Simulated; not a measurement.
**Single-point calculation of BaTiO$_{3}$ (part 2 of 3)**

The same run, continued: BaTiO$_{3}$ (slab, 35 atoms in the cell); DFT PBEsol, scalar-relativistic, plane waves, PAW, no spin polarisation; cutoff 420 eV, 5×4×1 k-mesh, Gaussian smearing of 0.05 eV. The structure derives from an entry of the Crystallography Open Database. It belongs to a series of runs on one base structure; here: (2 1 1) slab cut from the bulk.

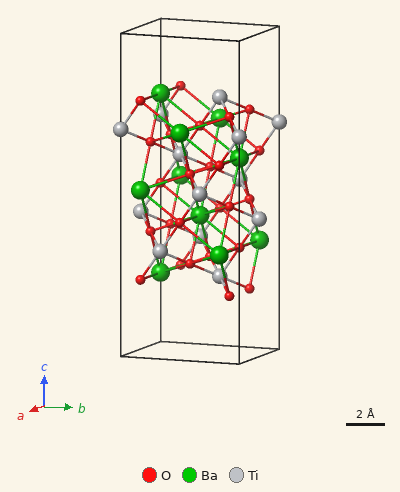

**Figure 1.** The input geometry (ball-and-stick view of the cell of the calculation, with the vacuum cut short, seen slightly off an axis). An atom can appear more than once, as a periodic image.

**Log, continued**
```
SCF iter   1: F=—  HF=-70177.140979 eV  |F-HF|=—  |Δ(HF+E_count)|=         —  Δρ=1.52e-2  dr2=3.95e0  ethr=1.77e-3  p=0.702 e·Å  D=1.29e-1 V/Å  ΔV_dip=-3.29 eV  dr2_dipole=1.45e0  V_vac-E_F(+/−)=3.19/6.48 eV  ⟨swp⟩=7.1  Hψ=7415  notcnv=0  defer=136
efield: sawtooth ramp at fractional position 0.9800 (placed from the atoms, in the widest stretch of the axis that holds none; the zero of the levels goes with the place), width 0.0400; the density the first Hamiltonian is built on has a dipole p = 0.702 e·Å; the dipole correction subtracts the counter field D = 1.29e-1 V/Å, which shifts the + side's vacuum level by -3.29 eV against the − side's; the planar-averaged density in the ramp window peaks in size at 2.7e-5 e/Å³
preconditioner: auto → LDOS  [metal: Δε(μ)=0.013 eV  Ē_g=9.945 eV  σ=0.050 eV  W_gap=0.14  n_scr=174 (ndim 8)  ℏωp=17.1 eV  f_vac=0.500  D(μ)=23.10/eV (n_scr^D=134)  β→1.0]
SCF iter   2: F=—  HF=-70177.600342 eV  |F-HF|=—  |Δ(HF+E_count)|=   4.59e-1  Δρ=3.70e-2  dr2=3.54e1  ethr=1.41e-3  p=0.705 e·Å  D=1.29e-1 V/Å  ΔV_dip=-3.31 eV  dr2_dipole=1.22e1  V_vac-E_F(+/−)=3.33/6.63 eV  ⟨swp⟩=2.0  Hψ=3088  notcnv=0  defer=242  recentre
SCF iter   3: F=—  HF=-70176.873668 eV  |F-HF|=—  |Δ(HF+E_count)|=   7.27e-1  Δρ=7.56e-3  dr2=8.54e-1  ethr=1.41e-3  p=0.702 e·Å  D=1.29e-1 V/Å  ΔV_dip=-3.29 eV  dr2_dipole=1.35e-1  V_vac-E_F(+/−)=3.18/6.47 eV  ⟨swp⟩=2.9  Hψ=2348  notcnv=0  defer=242
SCF iter   4: F=—  HF=-70176.834628 eV  |F-HF|=—  |Δ(HF+E_count)|=   3.90e-2  Δρ=4.89e-3  dr2=4.16e-1  ethr=3.05e-4  p=0.719 e·Å  D=1.32e-1 V/Å  ΔV_dip=-3.37 eV  dr2_dipole=2.16e-4  V_vac-E_F(+/−)=3.16/6.53 eV  ⟨swp⟩=2.0  Hψ=2464  notcnv=0  defer=234
SCF iter   5: F=—  HF=-70176.798826 eV  |F-HF|=—  |Δ(HF+E_count)|=   3.58e-2  Δρ=2.90e-3  dr2=1.46e-1  ethr=1.48e-4  p=0.717 e·Å  D=1.32e-1 V/Å  ΔV_dip=-3.36 eV  dr2_dipole=2.72e-2  V_vac-E_F(+/−)=3.19/6.55 eV  ⟨swp⟩=2.0  Hψ=1937  notcnv=0  defer=234
SCF iter   6: F=—  HF=-70176.794069 eV  |F-HF|=—  |Δ(HF+E_count)|=   4.76e-3  Δρ=2.61e-3  dr2=1.70e-1  ethr=5.23e-5  p=0.720 e·Å  D=1.32e-1 V/Å  ΔV_dip=-3.37 eV  dr2_dipole=7.08e-2  V_vac-E_F(+/−)=3.20/6.57 eV  ⟨swp⟩=2.1  Hψ=1980  notcnv=0  defer=234
SCF iter   7: F=—  HF=-70176.796891 eV  |F-HF|=—  |Δ(HF+E_count)|=   2.82e-3  Δρ=1.43e-3  dr2=5.89e-2  ethr=5.23e-5  p=0.721 e·Å  D=1.32e-1 V/Å  ΔV_dip=-3.38 eV  dr2_dipole=3.02e-2  V_vac-E_F(+/−)=3.20/6.58 eV  ⟨swp⟩=1.9  Hψ=1834  notcnv=0  defer=234
SCF iter   8: F=—  HF=-70176.800234 eV  |F-HF|=—  |Δ(HF+E_count)|=   3.34e-3  Δρ=9.74e-4  dr2=2.73e-2  ethr=2.11e-5  p=0.721 e·Å  D=1.32e-1 V/Å  ΔV_dip=-3.38 eV  dr2_dipole=1.14e-2  V_vac-E_F(+/−)=3.21/6.59 eV  ⟨swp⟩=1.9  Hψ=1572  notcnv=0  defer=234
SCF iter   9: F=—  HF=-70176.801626 eV  |F-HF|=—  |Δ(HF+E_count)|=   1.39e-3  Δρ=7.27e-4  dr2=7.98e-3  ethr=9.75e-6  p=0.720 e·Å  D=1.32e-1 V/Å  ΔV_dip=-3.38 eV  dr2_dipole=4.92e-4  V_vac-E_F(+/−)=3.21/6.59 eV  ⟨swp⟩=1.9  Hψ=1616  notcnv=0  defer=234
SCF iter  10: F=—  HF=-70176.802796 eV  |F-HF|=—  |Δ(HF+E_count)|=   1.17e-3  Δρ=7.49e-4  dr2=9.59e-3  ethr=2.85e-6  p=0.719 e·Å  D=1.32e-1 V/Å  ΔV_dip=-3.37 eV  dr2_dipole=5.68e-4  V_vac-E_F(+/−)=3.21/6.58 eV  ⟨swp⟩=1.9  Hψ=1650  notcnv=0  defer=234
SCF iter  11: F=—  HF=-70176.803120 eV  |F-HF|=—  |Δ(HF+E_count)|=   3.24e-4  Δρ=4.29e-4  dr2=2.60e-3  ethr=2.85e-6  p=0.718 e·Å  D=1.32e-1 V/Å  ΔV_dip=-3.36 eV  dr2_dipole=1.92e-5  V_vac-E_F(+/−)=3.22/6.58 eV  ⟨swp⟩=1.3  Hψ=1344  notcnv=0  defer=234
SCF iter  12: F=—  HF=-70176.803543 eV  |F-HF|=—  |Δ(HF+E_count)|=   4.23e-4  Δρ=1.85e-4  dr2=5.26e-4  ethr=9.28e-7  p=0.716 e·Å  D=1.31e-1 V/Å  ΔV_dip=-3.36 eV  dr2_dipole=7.25e-5  V_vac-E_F(+/−)=3.22/6.58 eV  ⟨swp⟩=2.0  Hψ=1452  notcnv=0  defer=234
SCF iter  13: F=—  HF=-70176.803712 eV  |F-HF|=—  |Δ(HF+E_count)|=   1.69e-4  Δρ=2.23e-4  dr2=7.72e-4  ethr=1.88e-7  p=0.715 e·Å  D=1.31e-1 V/Å  ΔV_dip=-3.35 eV  dr2_dipole=6.46e-5  V_vac-E_F(+/−)=3.22/6.57 eV  ⟨swp⟩=2.1  Hψ=2019  notcnv=0  defer=234
SCF iter  14: F=—  HF=-70176.803712 eV  |F-HF|=—  |Δ(HF+E_count)|=   4.09e-7  Δρ=1.08e-4  dr2=1.64e-4  ethr=1.88e-7  p=0.715 e·Å  D=1.31e-1 V/Å  ΔV_dip=-3.35 eV  dr2_dipole=3.61e-7  V_vac-E_F(+/−)=3.22/6.57 eV  ⟨swp⟩=2.0  Hψ=1652  notcnv=0  defer=234
SCF iter  15: F=—  HF=-70176.803729 eV  |F-HF|=—  |Δ(HF+E_count)|=   1.71e-5  Δρ=7.04e-5  dr2=7.20e-5  ethr=5.84e-8  p=0.715 e·Å  D=1.31e-1 V/Å  ΔV_dip=-3.35 eV  dr2_dipole=5.84e-8  V_vac-E_F(+/−)=3.22/6.57 eV  ⟨swp⟩=2.0  Hψ=1622  notcnv=0  defer=234
SCF iter  16: F=—  HF=-70176.802510 eV  |F-HF|=—  |Δ(HF+E_count)|=   1.22e-3  Δρ=4.78e-5  dr2=4.12e-5  ethr=2.57e-8  p=0.715 e·Å  D=1.31e-1 V/Å  ΔV_dip=-3.35 eV  dr2_dipole=8.38e-7  V_vac-E_F(+/−)=3.22/6.57 eV  ⟨swp⟩=1.3  Hψ=1645  notcnv=0  defer=234
SCF iter  17: F=—  HF=-70176.802514 eV  |F-HF|=—  |Δ(HF+E_count)|=   4.08e-6  Δρ=3.50e-5  dr2=2.23e-5  ethr=1.47e-8  p=0.715 e·Å  D=1.31e-1 V/Å  ΔV_dip=-3.35 eV  dr2_dipole=1.42e-6  V_vac-E_F(+/−)=3.22/6.57 eV  ⟨swp⟩=2.0  Hψ=1810  notcnv=0  defer=234
SCF iter  18: F=—  HF=-70176.802519 eV  |F-HF|=—  |Δ(HF+E_count)|=   4.82e-6  Δρ=2.38e-5  dr2=8.89e-6  ethr=7.96e-9  p=0.715 e·Å  D=1.31e-1 V/Å  ΔV_dip=-3.35 eV  dr2_dipole=2.58e-8  V_vac-E_F(+/−)=3.22/6.57 eV  ⟨swp⟩=2.0  Hψ=1849  notcnv=0  defer=234
SCF iter  19: F=—  HF=-70176.802519 eV  |F-HF|=—  |Δ(HF+E_count)|=   7.68e-7  Δρ=1.14e-5  dr2=2.46e-6  ethr=3.18e-9  p=0.715 e·Å  D=1.31e-1 V/Å  ΔV_dip=-3.35 eV  dr2_dipole=4.62e-9  V_vac-E_F(+/−)=3.22/6.57 eV  ⟨swp⟩=2.0  Hψ=1898  notcnv=0  defer=234
SCF iter  20: F=—  HF=-70176.802520 eV  |F-HF|=—  |Δ(HF+E_count)|=   8.66e-7  Δρ=7.23e-6  dr2=7.78e-7  ethr=8.77e-10  p=0.715 e·Å  D=1.31e-1 V/Å  ΔV_dip=-3.35 eV  dr2_dipole=1.94e-8  V_vac-E_F(+/−)=3.22/6.57 eV  ⟨swp⟩=2.0  Hψ=2064  notcnv=0  defer=234
SCF iter  21: F=—  HF=-70176.802521 eV  |F-HF|=—  |Δ(HF+E_count)|=   5.08e-7  Δρ=5.53e-6  dr2=4.80e-7  ethr=2.78e-10  p=0.715 e·Å  D=1.31e-1 V/Å  ΔV_dip=-3.35 eV  dr2_dipole=4.45e-8  V_vac-E_F(+/−)=3.22/6.57 eV  ⟨swp⟩=2.0  Hψ=2170  notcnv=0  defer=234
SCF iter  22: F=—  HF=-70176.802521 eV  |F-HF|=—  |Δ(HF+E_count)|=   3.04e-7  Δρ=3.59e-6  dr2=1.96e-7  ethr=1.71e-10  p=0.715 e·Å  D=1.31e-1 V/Å  ΔV_dip=-3.35 eV  dr2_dipole=4.10e-8  V_vac-E_F(+/−)=3.22/6.57 eV  ⟨swp⟩=2.0  Hψ=1990  notcnv=0  defer=234
SCF iter  23: F=—  HF=-70176.802521 eV  |F-HF|=—  |Δ(HF+E_count)|=   1.35e-7  Δρ=2.68e-6  dr2=1.05e-7  ethr=3.57e-11  p=0.715 e·Å  D=1.31e-1 V/Å  ΔV_dip=-3.35 eV  dr2_dipole=1.11e-9  V_vac-E_F(+/−)=3.22/6.57 eV  ⟨swp⟩=26.3  Hψ=15740  notcnv=0
SCF iter  24: F=-70176.802521 eV  HF=-70176.802521 eV  |F-HF|=7.41e-8  |Δ(HF+E_count)|=   5.28e-8  Δρ=1.92e-6  dr2=5.90e-8  ethr=3.57e-11  p=0.715 e·Å  D=1.31e-1 V/Å  ΔV_dip=-3.35 eV  dr2_dipole=2.71e-9  V_vac-E_F(+/−)=3.22/6.57 eV  ⟨swp⟩=10.0  Hψ=10724  notcnv=0
SCF 1 converged in 24 iterations: F = -70176.802521 eV  dr2 = 5.90e-8
  greatest PAW one-centre occupation: 0.999 electrons in one spin orbital (limit 2), on the Ti atom at site 18 (counted from 0), in its partial waves of l = 0
WARN: The output density's exchange-correlation potential varies sharply where the density is thin. Do not read a vacuum level from v_tot or v_xc, or from such a field of the output density. On a cell that repeats whose density bears no net charge and no dipole along the vacuum's axis use v_es (v_loc + v_h of the components); under efield.dipole_correction with no amplitude use v_es + v_field, which holds any external_charges[].barrier, or the levels of the report's work_function block, which leave it out; under a non-zero efield.amplitude the vacuum is tilted and has no level; on a cell that repeats and bears such a dipole with no correction it is tilted too, and efield.dipole_correction with no amplitude gives each side of its ramp a level where efield: is served; in a cell that repeats whose density bears a net charge (total_charge, or a fill off its count) it is curved and has none; of a slab under crystal.periodic whose density bears no net charge use v_es, which has a level on each side, short of where the two are joined; of another it falls or rises all the way out and has none; of a slab beside external_charges read slab_vacuum_level instead, which it has where they leave it neutral. The grid or the basis barely resolves most such structure, and the values can differ between equally converged runs; as a rule a tighter scf.convergence.dr2_threshold does not remove it. Where the density itself ripples (under the LDA too) a higher basis.ecutwfc lessens it. The files hold the spikes' plane waves up to the density's cutoff. Files: v_tot_of_output_density and the like, and their columns of v_z.tsv (output.write_potential); v_xc_of_output_density and the like, and their columns of v_comp_z.tsv (output.write_potential_components). Measured: with its Gaussian average of σ = 0.25 Å subtracted twice, the exchange-correlation potential is over 0.1 eV at 357 of the grid points where the equally averaged density (valence and model cores) is under 1e-3 e/Å³, and 0.365 eV at the most among them, at an averaged density of 3.7e-7 e/Å³. The input density's (outcome.potential() and, of a run that writes arrays, v_tot and v_xc) is over 0.1 eV, so measured, at 453 points of its own thin density, 0.176 eV at the most. See output.write_potential in the manual, Limitations
SCF converged after 24 iterations
Free energy (F): -70176.802521 eV
Harris-Foulkes:  -70176.802521 eV  (|F-HF|=7.41e-8)
Internal energy: -70176.766191 eV  (E = F + TS)
E sigma→0 (E₀):  -70176.784356 eV
Entropy (-TS):   -0.036330 eV (-1.038 meV/atom)
Fermi energy:    2.527404 eV
Dipole field:    D = 0.131192 V/Å  (p = 0.714661 e·Å, saw-weighted, corrected)
Work function:   Φ+ = 3.2222 eV   Φ− = 6.5722 eV
Levels:          The Fermi level and band energies are counted from a zero that moves with the ramp; work functions are not
--- Per-component energies (eV) ---
  E_band       = -3441.022833
  E_kinetic    = 6750.514489
  E_local      = -255526.756874  (includes V_loc(G=0)·N_el)
  E_nonlocal   = 1457.284017
  E_hartree    = 124917.446082
  E_xc         = -3390.307874
  E_vxc        = -3783.445074  (∫ρ·V_xc dr)
  E_paw        = -46316.986723  (= ΣΔE_a)
  E_vpaw       = -2167.701526  (= ΣTr[D̂ρ^β])
  E_aug_tail   = 0.051654  (compensation charges beyond the density's cutoff)
  E_efield     = 0.046879  (sawtooth field / dipole correction)
  E_vefield    = -5.859642  (∫n·V_field dr)
  E_ewald      = 101929.165391
  E_core_change = 2.776768  (= ΣΔE_core)
  E_smearing   = -0.036330  (= −TS)
  E_closure    = 0.000000  (closes the sum)
  Σ components = -70176.802521   (vs F -70176.802521, Δ=0.00e0)
--- Forces (eV/Å), atoms counted from 1 ---
  atom   1  O     -2.32306361    -1.39053139     0.86123281
  atom   2  O      2.32306361    -1.39053139     0.86123281
  atom   3  Ba    -0.00000000    -0.82710727    -0.91131100
  atom   4  Ti     0.00000000     3.28637575     0.43853271
  atom   5  O      0.00000000     1.39596290     2.27245066
  atom   6  O      0.66587304    -0.20060675    -0.02124096
  atom   7  O     -0.66587304    -0.20060675    -0.02124096
  atom   8  Ba    -0.00000000     0.11971519    -1.55021772
  atom   9  Ti    -0.00000000    -0.71086785    -3.49357901
  atom  10  O      0.00000000     0.04843000     0.43565129
  atom  11  O     -0.59052929    -0.32463328     0.76986420
  atom  12  O      0.59052929    -0.32463328     0.76986420
  atom  13  Ba    -0.00000000     0.00085695    -0.71854620
  atom  14  Ti    -0.00000000     0.16143046    -1.77473968
  atom  15  O      0.00000000     0.59763775     1.43796835
  atom  16  O     -0.22973348    -0.22148728     0.73188794
  atom  17  O      0.22973348    -0.22148728     0.73188794
  atom  18  Ba    -0.00000000    -0.05338467    -0.72953342
  atom  19  Ti    -0.00000000     0.23574381    -1.93394727
  atom  20  O      0.00000000     0.48731362     1.16634307
  atom  21  O     -0.28376581    -0.23577365     0.95187246
  atom  22  O      0.28376581    -0.23577365     0.95187246
  atom  23  Ba    -0.00000000     0.18278148    -0.82292413
  atom  24  Ti    -0.00000000    -0.93464758    -2.42572851
  atom  25  O      0.00000000     0.00811494     0.75040348
  atom  26  O      0.29552723     0.11922195     0.46142292
  atom  27  O     -0.29552723     0.11922195     0.46142292
  atom  28  Ba    -0.00000000    -0.45424583    -0.63511243
  atom  29  Ti     0.00000000     1.93438176     1.24599009
  atom  30  O      0.00000000     0.70862254     3.34258982
  atom  31  O     -1.63928945    -1.86935728     2.12115785
  atom  32  O      1.63928945    -1.86935728     2.12115785
  atom  33  Ba    -0.00000000    -0.55300082    -0.25081462
  atom  34  Ti    -0.00000000     2.91354082    -6.03218464
  atom  35  O     -0.00000000    -0.30138036    -1.56364493
  max |Σ_I F_I| component: 6.18e-5 eV/Å
--- Stress (GPa, compression-positive) ---
       -2.412436      -0.000000      -0.000000
       -0.000000      -0.733222       0.336761
       -0.000000       0.336761      -2.445740
  P = ⅓ Tr σ = -1.8638 GPa (-18.638 kbar)
--- Band table (eV; the first three rows and the last of 9) ---
  k-point 0: bands = ["-55.8814", "-55.3139", "-55.1982", "-54.8226", "-54.4462", "-53.6861", "-53.6784", "-32.5016", "-32.2958", "-32.0212", "-31.7328", "-31.6957", "-31.6893", "-31.6553", "-31.6181", "-31.4836", "-31.2153", "-31.2147", "-31.1897", "-30.8440", "-30.8238", "-30.8201", "-30.2062", "-30.1108", "-30.0885", "-30.0070", "-30.0002", "-29.9592", "-25.1206", "-24.3940", "-23.5577", "-23.0802", "-22.6722", "-22.5314", "-22.0501", "-16.5760", "-16.2860", "-15.8776", "-15.8337", "-15.4848",
      "-15.3750", "-15.2264", "-15.0870", "-15.0774", "-14.8244", "-14.5916", "-14.5588", "-14.3702", "-14.2424", "-14.1287", "-14.0172", "-13.9255", "-13.6294", "-12.9775", "-12.5902", "-12.4929", "-10.5340", "-10.3855", "-10.2948", "-9.9880", "-9.7023", "-9.5134", "-9.1035", "-8.9306", "-8.8969", "-8.6450", "-8.4518", "-8.4120", "-8.2179", "-8.0356", "-7.9909", "-7.8641", "-7.7624", "-7.6891", "-7.6131", "-7.3618", "-7.2534", "-3.5686", "-3.5454", "-3.1487",
      "-3.0342", "-2.9163", "-2.7114", "-2.5644", "-2.4926", "-2.3226", "-2.2866", "-2.1282", "-2.0198", "-2.0080", "-1.9835", "-1.9125", "-1.7901", "-1.6678", "-1.6124", "-1.4183", "-1.2862", "-1.2800", "-1.1917", "-1.1313", "-1.1240", "-0.9753", "-0.9101", "-0.8380", "-0.7451", "-0.6446", "-0.6091", "-0.5650", "-0.5215", "-0.4400", "-0.3209", "-0.2955", "-0.0763", "-0.0395", "0.0794", "0.1457", "0.1796", "0.3542", "0.4427", "0.4702",
      "0.5275", "0.6460", "0.6635", "0.7442", "0.7669", "0.9085", "1.0814", "1.0989", "1.1300", "1.2080", "1.3099", "1.4780", "1.5872", "1.8027", "1.8958", "2.0873", "2.2434", "2.3212", "2.5110", "2.5271", "2.5442", "2.6061", "2.7608", "2.8308", "3.1522", "3.3037", "3.4702", "3.6658", "3.6820", "4.1858", "4.4727", "4.5340", "4.6685", "4.6690", "4.6750", "5.0911", "5.1544", "5.1627", "5.2641", "5.4816",
      "5.5301", "5.6202", "5.6385", "5.6597", "5.8097", "5.8761", "6.1585", "6.1744", "6.2919", "6.3610", "6.4474", "6.4921", "6.6889", "6.8295", "6.9813"]
```

The PBEsol single point behind this (35 atoms in its input) took 62 s (wall time) on 4 threads of Intel Xeon 6975P-C (Granite Rapids), with a peak memory of 3.8 GiB. The command was `dft run input.yaml --threads 4 --pin off --max-ram 10240MiB --backend cpu --events-out ev --progress --plain --runs-dir out`. The host was shared with other jobs. The program was a development build.
